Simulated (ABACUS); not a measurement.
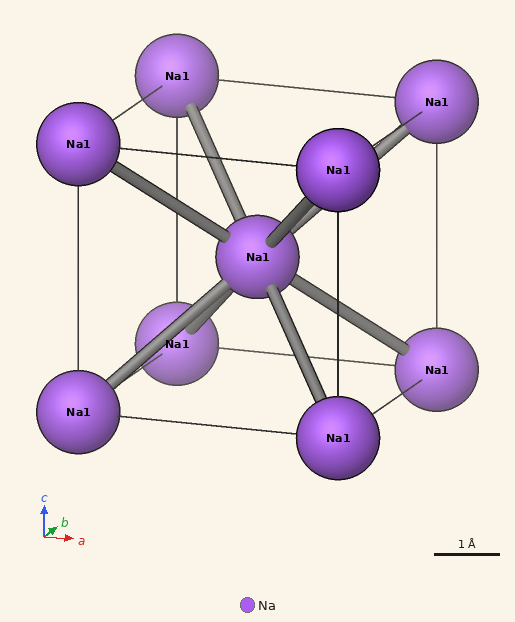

*The structure as given in the input (ball-and-stick view of the cell 2 times as large as that of the calculation, set on its symmetry axes, seen slightly off an axis; atoms are numbered from 1 in the order of the input).*

Near neighbours in the crystal (not all of them lie inside the picture): Na has 8 Na at 3.71 Å.

**Geometry relaxation of Na (part 1 of 2)**

Na (1 atom in the cell), computed with Kohn-Sham DFT of a periodic cell, SOGGA, GBRV ultrasoft 1.5 PBE, no spin polarisation (ABACUS 3.10.1).

The structure derives from an entry of the Crystallography Open Database.

Input file:
```
INPUT_PARAMETERS
suffix              Na
calculation         cell-relax
basis_type          pw
pseudo_dir          ./
symmetry            1
dft_functional      GGA_X_SOGGA+GGA_C_PBE
ecutwfc             40
pseudo_rcut         10
nspin               1
nbands              9
ks_solver           dav
smearing_method     fd
smearing_sigma      0.00367493
scf_thr             1e-08
scf_nmax            100
mixing_type         broyden
mixing_beta         0.7
cal_force           1
cal_stress          1
ecutrho             320
relax_nmax          60
force_thr_ev        0.01
relax_method        cg
out_stru            1
stress_thr          1
kpar                4
```

File STRU:
```
ATOMIC_SPECIES
Na 22.9898 na_pbe_v1.5.uspp.F.UPF

LATTICE_CONSTANT
1.8897261246

LATTICE_VECTORS
-2.1410000000 2.1410000000 2.1410000000
2.1410000000 -2.1410000000 2.1410000000
2.1410000000 2.1410000000 -2.1410000000

ATOMIC_POSITIONS
Cartesian

Na
0.0
1
0.0000000000 0.0000000000 0.0000000000 1 1 1
```

File KPT:
```
K_POINTS
0
Gamma
7 7 7 0 0 0
```

Launch command:
```bash
OMP_NUM_THREADS=1 mpirun -np 4 abacus > log
```

The program's output:
```
ABACUS v3.10.1

               Atomic-orbital Based Ab-initio Computation at UStc

 ------------------------------------------------------------------------------------

 READING GENERAL INFORMATION
                           global_out_dir = OUT.Na/
                           global_in_card = INPUT
                               pseudo_dir = ./
                              orbital_dir =
                                    DSIZE = 4
                                    GSIZE = 1

 READING UNITCELL INFORMATION
                                    ntype = 1
                  lattice constant (Bohr) = 1.88973
              lattice constant (Angstrom) = 1

 READING ATOM TYPE 1
                               atom label = Na
                      L=0, number of zeta = 1
                      L=1, number of zeta = 1
                      L=2, number of zeta = 1
             number of atom for this type = 1

                        TOTAL ATOM NUMBER = 1
CARTESIAN COORDINATES ( UNIT =       1.889726124600 Bohr ).
    atom                   x                   y                   z     mag                  vx                  vy                  vz
tauc_Na1            0.0000000000        0.0000000000        0.0000000000  0.0000        0.0000000000        0.0000000000        0.0000000000

                          Volume (Bohr^3) = 264.915
                             Volume (A^3) = 39.2563

 Lattice vectors: (Cartesian coordinate: in unit of a_0)
               -2.141              +2.141              +2.141
               +2.141              -2.141              +2.141
               +2.141              +2.141              -2.141
 Reciprocal vectors: (Cartesian coordinate: in unit of 2 pi/a_0)
                   +0           +0.233536           +0.233536
            +0.233536                  +0           +0.233536
            +0.233536           +0.233536                  +0
 The esolver type has been set to : ksdft_pw

                PAO radial cut off (Bohr) = 10

 Read in pseudopotential file is na_pbe_v1.5.uspp.F.UPF
                     pseudopotential type = US
          exchange-correlation functional = PBE
                 nonlocal core correction = 0
                        valence electrons = 9
                                     lmax = 2
                           number of zeta = 3
                     number of projectors = 5
                           L of projector = 0
                           L of projector = 0
                           L of projector = 1
                           L of projector = 1
                           L of projector = 2
 XC functional updated to : GGA_X_SOGGA+GGA_C_PBE
          exchange-correlation functional = GGA_X_SOGGA+GGA_C_PBE
     initial pseudo atomic orbital number = 5

 SETUP THE ELECTRONS NUMBER
            electron number of element Na = 9
      total electron number of element Na = 9
            AUTOSET number of electrons:  = 9
                           occupied bands = 5
                                   NBANDS = 9
                                   NLOCAL = 9

%%%%%%%%%%%%%%%%%%%%%%%%%%%%%%%%%%%%%%%%%%%%%%%%%%%%%%%%%%%%%%%%%%%%%%%%%%%%%%%%%%%%%%%%%%%%%%%%%%%%%%%%%%
 Warning: the number of valence electrons in pseudopotential > 1 for Na: [Ne] 3s1
 Pseudopotentials with additional electrons can yield (more) accurate outcomes, but may be less efficient.
 If you're confident that your chosen pseudopotential is appropriate, you can safely ignore this warning.
%%%%%%%%%%%%%%%%%%%%%%%%%%%%%%%%%%%%%%%%%%%%%%%%%%%%%%%%%%%%%%%%%%%%%%%%%%%%%%%%%%%%%%%%%%%%%%%%%%%%%%%%%%

 SETUP THE PLANE WAVE BASIS
 energy cutoff for charge/potential (unit:Ry) = 160
            fft grid for charge/potential = [ 30, 30, 30 ]
                        fft grid division = [ 1, 1, 1 ]
        big fft grid for charge/potential = [ 40, 40, 40 ]
                                     nbxx = 64000
                                     nrxx = 27000

 SETUP PLANE WAVES FOR CHARGE/POTENTIAL
                    number of plane waves = 8949
                         number of sticks = 587

 PARALLEL PW FOR CHARGE/POTENTIAL
     PROC   COLUMNS(POT)             PW
        1            587           8949
 --------------- sum -------------------
        1            587           8949
                            number of |g| = 123
                                  max |g| = 14.3983
                                  min |g| = 0

 energy cutoff for dense charge/potential (unit:Ry) = 320
      fft grid for dense charge/potential = [ 40, 40, 40 ]
                                     nrxx = 64000

 SETUP PLANE WAVES FOR dense CHARGE/POTENTIAL
                    number of plane waves = 25651
                         number of sticks = 1175

 PARALLEL PW FOR dense CHARGE/POTENTIAL
     PROC   COLUMNS(POT)             PW
        1           1175          25651
 --------------- sum -------------------
        1           1175          25651
                            number of |g| = 245
                                  max |g| = 28.9056
                                  min |g| = 0

----------- Double Check Mixing Parameters Begin ------------
mixing_type: broyden
mixing_beta: 0.7
mixing_gg0: 1
mixing_gg0_min: 0.1
mixing_ndim: 8
----------- Double Check Mixing Parameters End ------------

 LATTICE VECTORS: (CARTESIAN COORDINATE: IN UNIT OF A0)
               -2.141              +2.141              +2.141
               +2.141              -2.141              +2.141
               +2.141              +2.141              -2.141
                       right hand lattice = 1
                                   NORM_A = 3.70832
                                   NORM_B = 3.70832
                                   NORM_C = 3.70832
                           ALPHA (DEGREE) = 109.471
                           BETA  (DEGREE) = 109.471
                           GAMMA (DEGREE) = 109.471

 The lattice vectors have been changed (STRU_SIMPLE.cif)

(for optimal symmetric configuration:)
                             BRAVAIS TYPE = 2
                     BRAVAIS LATTICE NAME = 02. Cubic I (body-centered)
                                    ibrav = 2
                                    IBRAV = 2
                                  BRAVAIS = BODY CENTERED CUBIC
                       LATTICE CONSTANT A = 4.282
Original cell was already a primitive cell.
                        ROTATION MATRICES = 48
              PURE POINT GROUP OPERATIONS = 48
                   SPACE GROUP OPERATIONS = 48
                              POINT GROUP = O_h
               POINT GROUP IN SPACE GROUP = O_h

 SETUP K-POINTS
                                    nspin = 1
                   Input type of k points = Monkhorst-Pack(Gamma)
                                   nkstot = 343
                       right hand lattice = 1
(for reciprocal lattice: )
                             BRAVAIS TYPE = 3
                     BRAVAIS LATTICE NAME = 03. Cubic F (face-centered)
                                    ibrav = 3
                       right hand lattice = 1
(for k-lattice: )
                             BRAVAIS TYPE = 3
                     BRAVAIS LATTICE NAME = 03. Cubic F (face-centered)
                                    ibrav = 3
                       right hand lattice = 1
                        ROTATION MATRICES = 48
                               nkstot_ibz = 20
K-POINTS REDUCTION ACCORDING TO SYMMETRY
     IBZ    DIRECT_X    DIRECT_Y    DIRECT_Z  WEIGHT  ibz2bz
       1  0.00000000  0.00000000  0.00000000  0.0029       0
       2 -0.14285714  0.14285714  0.00000000  0.0350       1
       3 -0.28571429  0.28571429  0.00000000  0.0350       2
       4 -0.42857143  0.42857143  0.00000000  0.0350       3
       5 -0.14285714 -0.14285714  0.28571429  0.0700       8
       6 -0.14285714 -0.28571429  0.42857143  0.1399       9
       7  0.42857143  0.42857143  0.14285714  0.0700      10
       8  0.42857143  0.28571429  0.28571429  0.0700      16
       9 -0.14285714 -0.14285714  0.42857143  0.0233      57
      10  0.42857143  0.28571429  0.14285714  0.0700      58
      11 -0.14285714  0.14285714  0.14285714  0.0175      62
      12  0.28571429  0.28571429  0.28571429  0.0233      65
      13  0.28571429  0.14285714 -0.28571429  0.0700      68
      14 -0.42857143  0.42857143  0.14285714  0.0700      74
      15 -0.42857143  0.28571429  0.28571429  0.0700      75
      16  0.42857143  0.28571429  0.42857143  0.0700      81
      17  0.28571429  0.28571429 -0.28571429  0.0175     117
      18 -0.42857143  0.42857143  0.28571429  0.0700     123
      19  0.42857143  0.42857143  0.42857143  0.0233     130
      20 -0.42857143  0.42857143  0.42857143  0.0175     172

                               nkstot now = 20
[... K-POINTS DIRECT COORDINATES: 20 rows ...]

           k-point number in this process = 5
       minimum distributed K point number = 5
[... stars of the k points ...]

[... K-POINTS CARTESIAN COORDINATES: 5 rows ...]

[... K-POINTS DIRECT COORDINATES: 5 rows ...]

 SETUP PLANE WAVES FOR WAVE FUNCTIONS
     energy cutoff for wavefunc (unit:Ry) = 40
              fft grid for wave functions = [ 30, 30, 30 ]
                    number of plane waves = 1433
                         number of sticks = 173

 PARALLEL PW FOR WAVE FUNCTIONS
     PROC   COLUMNS(POT)             PW
        1            173           1433
 --------------- sum -------------------
        1            173           1433

 SETUP NONLOCAL PSEUDOPOTENTIALS IN PLANE WAVE BASIS
 Na non-local projectors:
 projector 1 L=0
 projector 2 L=0
 projector 3 L=1
 projector 4 L=1
 projector 5 L=2
      TOTAL NUMBER OF NONLOCAL PROJECTORS = 13

 Init Non-Local PseudoPotential table :
 Init Non-Local-Pseudopotential done.

                                     npwx = 1157

 Make real space PAO into reciprocal space.
       max mesh points in Pseudopotential = 709
     dq(describe PAO in reciprocal space) = 0.01
                                    max q = 1272

 number of pseudo atomic orbitals for Na is 3
WARNING: norm of atomic wavefunction # 3 of atomic type Na is 0.99685, renormalized

 -------------------------------------------
 STEP OF RELAXATION : 1
 -------------------------------------------
                                 init_chg = atomic

 PW ALGORITHM --------------- ION=   1  ELEC=   1--------------------------------

 Notice: Threshold on eigenvalues was too large.
 hsover_error=0.09 > DRHO=0.00205892
 Origin diag ethr = 0.01
 New diag ethr = 2.28769e-05

 Density error is 0.00205792425466
                          Error Threshold = 2.28769322745e-05
----------------------------------------------------------
     Energy           Rydberg                 eV
----------------------------------------------------------
 E_KohnSham     -95.0207031374       -1292.8229906349
 E_Harris       -95.5149562937       -1299.5476498146
 E_Fermi        0.0987435055         1.3434743149
----------------------------------------------------------

 PW ALGORITHM --------------- ION=   1  ELEC=   2--------------------------------

 Density error is 0.000221903325779
                          Error Threshold = 2.28658250518e-05
----------------------------------------------------------
     Energy           Rydberg                 eV
----------------------------------------------------------
 E_KohnSham     -95.0210509875       -1292.8277233787
 E_Harris       -95.0084330160       -1292.6560470694
 E_Fermi        0.0968819895         1.3181470902
----------------------------------------------------------

 PW ALGORITHM --------------- ION=   1  ELEC=   3--------------------------------

 Density error is 3.1521616472e-05
                          Error Threshold = 2.46559250866e-06
----------------------------------------------------------
     Energy           Rydberg                 eV
----------------------------------------------------------
 E_KohnSham     -95.0210513399       -1292.8277281730
 E_Harris       -95.0539448146       -1293.2752668555
 E_Fermi        0.0964352301         1.3120686178
----------------------------------------------------------
```
